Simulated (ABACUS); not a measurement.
## Run report: BN, band-structure run (part 1 of 2)

- system: BN (R3m, 2 atoms in the cell)
- method: Kohn-Sham DFT of a periodic cell, r2SCAN, SG15 ONCV 1.2 PBE, no spin polarisation (ABACUS 3.10.1)

The structure derives from a Materials Project entry.

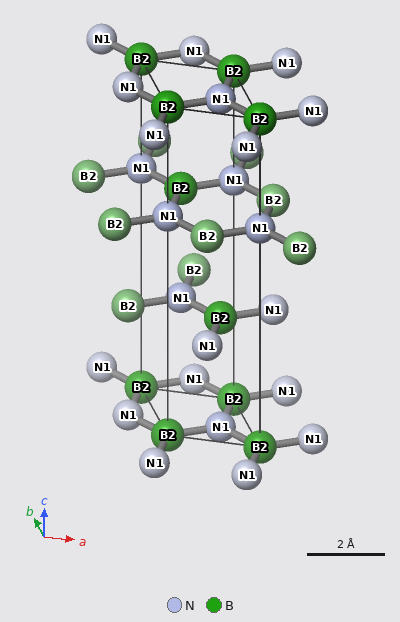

Fig. 1: The input geometry (ball-and-stick view of the cell 3 times as large as that of the calculation, set on its symmetry axes, seen at an oblique angle; neighbours outside the cell are drawn fainter; atoms are numbered from 1 in the order of the input).

### Summary

```tsv
quantity	value
outcome	converged
space group (tolerance 0.01 Å)	R3m (160)
electrons treated	8
free energy	−350.2843 eV
Fermi energy of the self-consistent step	5.863 eV
gap on the k-point mesh	4.88 eV
pressure	−1.69 GPa
largest force (length of the vector)	0.007 eV/Å
hardware	4 threads of Intel Xeon @ 2.90GHz (Ice Lake), 16 GiB of memory available, shared host
```

### The input
```
INPUT_PARAMETERS
suffix              BN
calculation         scf
basis_type          pw
pseudo_dir          ./
symmetry            1
dft_functional      MGGA_X_R2SCAN+MGGA_C_R2SCAN
ecutwfc             97
pseudo_rcut         10
nspin               1
nbands              14
ks_solver           dav
smearing_method     fd
smearing_sigma      0.00367493
scf_thr             1e-08
scf_nmax            100
mixing_type         broyden
mixing_beta         0.7
cal_force           1
cal_stress          1
mixing_tau          1
out_chg             1
kpar                4
```

### File STRU
```
ATOMIC_SPECIES
N 14.0070 N_ONCV_PBE-1.2.upf
B 10.8100 B_ONCV_PBE-1.2.upf

LATTICE_CONSTANT
1.8897261246

LATTICE_VECTORS
1.2511217832 0.7223354983 3.3729344033
-1.2511217832 0.7223354983 3.3729344033
0.0000000000 -1.4446709966 3.3729344033

ATOMIC_POSITIONS
Direct

N
0.0
1
0.6672382000 0.6672382000 0.6672382000 1 1 1

B
0.0
1
0.0003288000 0.0003288000 0.0003288000 1 1 1
```

### File KPT
```
K_POINTS
0
Gamma
8 8 8 0 0 0
```

Command:
```bash
OMP_NUM_THREADS=1 mpirun -np 4 abacus > log
```

### Output
```
ABACUS v3.10.1

               Atomic-orbital Based Ab-initio Computation at UStc

 ------------------------------------------------------------------------------------

 READING GENERAL INFORMATION
                           global_out_dir = OUT.BN/
                           global_in_card = INPUT
                               pseudo_dir = ./
                              orbital_dir =
                                    DSIZE = 4
                                    GSIZE = 1

 READING UNITCELL INFORMATION
                                    ntype = 2
                  lattice constant (Bohr) = 1.88973
              lattice constant (Angstrom) = 1

 READING ATOM TYPE 1
                               atom label = N
                      L=0, number of zeta = 1
                      L=1, number of zeta = 1
                      L=2, number of zeta = 1
             number of atom for this type = 1

 READING ATOM TYPE 2
                               atom label = B
                      L=0, number of zeta = 1
                      L=1, number of zeta = 1
                      L=2, number of zeta = 1
             number of atom for this type = 1

                        TOTAL ATOM NUMBER = 2
DIRECT COORDINATES
    atom                   x                   y                   z     mag                  vx                  vy                  vz
taud_N1            0.6672382000        0.6672382000        0.6672382000  0.0000        0.0000000000        0.0000000000        0.0000000000
taud_B1            0.0003288000        0.0003288000        0.0003288000  0.0000        0.0000000000        0.0000000000        0.0000000000

                          Volume (Bohr^3) = 123.422
                             Volume (A^3) = 18.2893

 Lattice vectors: (Cartesian coordinate: in unit of a_0)
             +1.25112           +0.722335            +3.37293
             -1.25112           +0.722335            +3.37293
                   +0            -1.44467            +3.37293
 Reciprocal vectors: (Cartesian coordinate: in unit of 2 pi/a_0)
            +0.399641           +0.230733          +0.0988259
            -0.399641           +0.230733          +0.0988259
                   +0           -0.461466          +0.0988259
 The esolver type has been set to : ksdft_pw

                PAO radial cut off (Bohr) = 10

 Read in pseudopotential file is N_ONCV_PBE-1.2.upf
                     pseudopotential type = NC
          exchange-correlation functional = PBE
                 nonlocal core correction = 0
                        valence electrons = 5
                                     lmax = 1
                           number of zeta = 0
                     number of projectors = 4
                           L of projector = 0
                           L of projector = 0
                           L of projector = 1
                           L of projector = 1
 XC functional updated to : MGGA_X_R2SCAN+MGGA_C_R2SCAN
          exchange-correlation functional = MGGA_X_R2SCAN+MGGA_C_R2SCAN
                PAO radial cut off (Bohr) = 10

 Read in pseudopotential file is B_ONCV_PBE-1.2.upf
                     pseudopotential type = NC
          exchange-correlation functional = PBE
                 nonlocal core correction = 0
                        valence electrons = 3
                                     lmax = 1
                           number of zeta = 0
                     number of projectors = 4
                           L of projector = 0
                           L of projector = 0
                           L of projector = 1
                           L of projector = 1
 XC functional updated to : MGGA_X_R2SCAN+MGGA_C_R2SCAN
          exchange-correlation functional = MGGA_X_R2SCAN+MGGA_C_R2SCAN
     initial pseudo atomic orbital number = 0

 SETUP THE ELECTRONS NUMBER
             electron number of element N = 5
       total electron number of element N = 5
             electron number of element B = 3
       total electron number of element B = 3
            AUTOSET number of electrons:  = 8
                           occupied bands = 4
                                   NBANDS = 14
                                   NLOCAL = 18

 SETUP THE PLANE WAVE BASIS
 energy cutoff for charge/potential (unit:Ry) = 388
            fft grid for charge/potential = [ 45, 45, 45 ]
                        fft grid division = [ 1, 1, 1 ]
        big fft grid for charge/potential = [ 45, 45, 45 ]
                                     nbxx = 91125
                                     nrxx = 91125

 SETUP PLANE WAVES FOR CHARGE/POTENTIAL
                    number of plane waves = 15951
                         number of sticks = 947

 PARALLEL PW FOR CHARGE/POTENTIAL
     PROC   COLUMNS(POT)             PW
        1            947          15951
 --------------- sum -------------------
        1            947          15951
                            number of |g| = 1266
                                  max |g| = 35.0923
                                  min |g| = 0

----------- Double Check Mixing Parameters Begin ------------
mixing_type: broyden
mixing_beta: 0.7
mixing_gg0: 1
mixing_gg0_min: 0.1
mixing_ndim: 8
----------- Double Check Mixing Parameters End ------------

 LATTICE VECTORS: (CARTESIAN COORDINATE: IN UNIT OF A0)
             +1.25112           +0.722335            +3.37293
             -1.25112           +0.722335            +3.37293
                   +0            -1.44467            +3.37293
                       right hand lattice = 1
                                   NORM_A = 3.6693
                                   NORM_B = 3.6693
                                   NORM_C = 3.6693
                           ALPHA (DEGREE) = 39.872
                           BETA  (DEGREE) = 39.872
                           GAMMA (DEGREE) = 39.872

 The lattice vectors have been changed (STRU_SIMPLE.cif)

(for optimal symmetric configuration:)
                             BRAVAIS TYPE = 7
                     BRAVAIS LATTICE NAME = 07. Rhombohedral (Trigonal) cell
                                    ibrav = 7
                                    IBRAV = 7
                                  BRAVAIS = TRIGONAL (RHOMBOEDRIC) CELL
                       LATTICE CONSTANT A = 3.6693
                               COS(ALPHA) = 0.767479
Original cell was already a primitive cell.
                        ROTATION MATRICES = 12
              PURE POINT GROUP OPERATIONS = 6
                   SPACE GROUP OPERATIONS = 6
                                       C2 = 0
                                       C3 = 2
                                       C4 = 0
                                       C6 = 0
                                       S1 = 3
                                       S3 = 0
                                       S4 = 0
                                       S6 = 0
                              POINT GROUP = C_3v
                                       C2 = 0
                                       C3 = 2
                                       C4 = 0
                                       C6 = 0
                                       S1 = 3
                                       S3 = 0
                                       S4 = 0
                                       S6 = 0
               POINT GROUP IN SPACE GROUP = C_3v

 SETUP K-POINTS
                                    nspin = 1
                   Input type of k points = Monkhorst-Pack(Gamma)
                                   nkstot = 512
                       right hand lattice = 1
(for reciprocal lattice: )
                             BRAVAIS TYPE = 7
                     BRAVAIS LATTICE NAME = 07. Rhombohedral (Trigonal) cell
                                    ibrav = 7
                       right hand lattice = 1
(for k-lattice: )
                             BRAVAIS TYPE = 7
                     BRAVAIS LATTICE NAME = 07. Rhombohedral (Trigonal) cell
                                    ibrav = 7
                       right hand lattice = 1
                        ROTATION MATRICES = 12
                               nkstot_ibz = 65
K-POINTS REDUCTION ACCORDING TO SYMMETRY
     IBZ    DIRECT_X    DIRECT_Y    DIRECT_Z  WEIGHT  ibz2bz
       1  0.00000000  0.00000000  0.00000000  0.0020       0
       2  0.12500000  0.00000000  0.00000000  0.0117       1
       3  0.25000000  0.00000000  0.00000000  0.0117       2
       4  0.37500000  0.00000000  0.00000000  0.0117       3
       5  0.50000000  0.00000000  0.00000000  0.0059       4
       6  0.12500000  0.12500000  0.00000000  0.0117       9
       7  0.25000000  0.12500000  0.00000000  0.0234      10
       8  0.37500000  0.12500000  0.00000000  0.0234      11
       9  0.50000000  0.12500000  0.00000000  0.0234      12
      10 -0.12500000  0.37500000  0.00000000  0.0234      13
      11 -0.12500000  0.25000000  0.00000000  0.0234      14
      12 -0.12500000  0.12500000  0.00000000  0.0117      15
      13  0.25000000  0.25000000  0.00000000  0.0117      18
      14  0.37500000  0.25000000  0.00000000  0.0234      19
      15  0.50000000  0.25000000  0.00000000  0.0234      20
      16 -0.25000000  0.37500000  0.00000000  0.0234      21
      17 -0.25000000  0.25000000  0.00000000  0.0117      22
      18  0.37500000  0.37500000  0.00000000  0.0117      27
      19  0.50000000  0.37500000  0.00000000  0.0234      28
      20 -0.37500000  0.37500000  0.00000000  0.0117      29
      21  0.50000000  0.50000000  0.00000000  0.0059      36
      22  0.12500000  0.12500000  0.12500000  0.0039      73
      23  0.12500000  0.12500000  0.25000000  0.0117      74
      24  0.12500000  0.12500000  0.37500000  0.0117      75
      25  0.50000000  0.12500000  0.12500000  0.0117      76
      26 -0.12500000  0.37500000 -0.12500000  0.0117      77
      27 -0.25000000  0.12500000  0.12500000  0.0117      78
      28 -0.12500000  0.12500000  0.12500000  0.0117      79
      29  0.25000000  0.25000000  0.12500000  0.0117      82
      30  0.37500000  0.25000000  0.12500000  0.0234      83
[... 35 further k points ...]

                               nkstot now = 65
[... K-POINTS DIRECT COORDINATES: 65 rows ...]

           k-point number in this process = 17
       minimum distributed K point number = 16
[... stars of the k points ...]

[... K-POINTS CARTESIAN COORDINATES: 17 rows ...]

[... K-POINTS DIRECT COORDINATES: 17 rows ...]

 SETUP PLANE WAVES FOR WAVE FUNCTIONS
     energy cutoff for wavefunc (unit:Ry) = 97
              fft grid for wave functions = [ 45, 45, 45 ]
                    number of plane waves = 2505
                         number of sticks = 279

 PARALLEL PW FOR WAVE FUNCTIONS
     PROC   COLUMNS(POT)             PW
        1            279           2505
 --------------- sum -------------------
        1            279           2505

 SETUP NONLOCAL PSEUDOPOTENTIALS IN PLANE WAVE BASIS
 N non-local projectors:
 projector 1 L=0
 projector 2 L=0
 projector 3 L=1
 projector 4 L=1
 B non-local projectors:
 projector 1 L=0
 projector 2 L=0
 projector 3 L=1
 projector 4 L=1
      TOTAL NUMBER OF NONLOCAL PROJECTORS = 16

 Init Non-Local PseudoPotential table :
 Init Non-Local-Pseudopotential done.

                                     npwx = 2009

 -------------------------------------------
 SELF-CONSISTENT
 -------------------------------------------
                                 init_chg = atomic

 PW ALGORITHM --------------- ION=   1  ELEC=   1--------------------------------
```
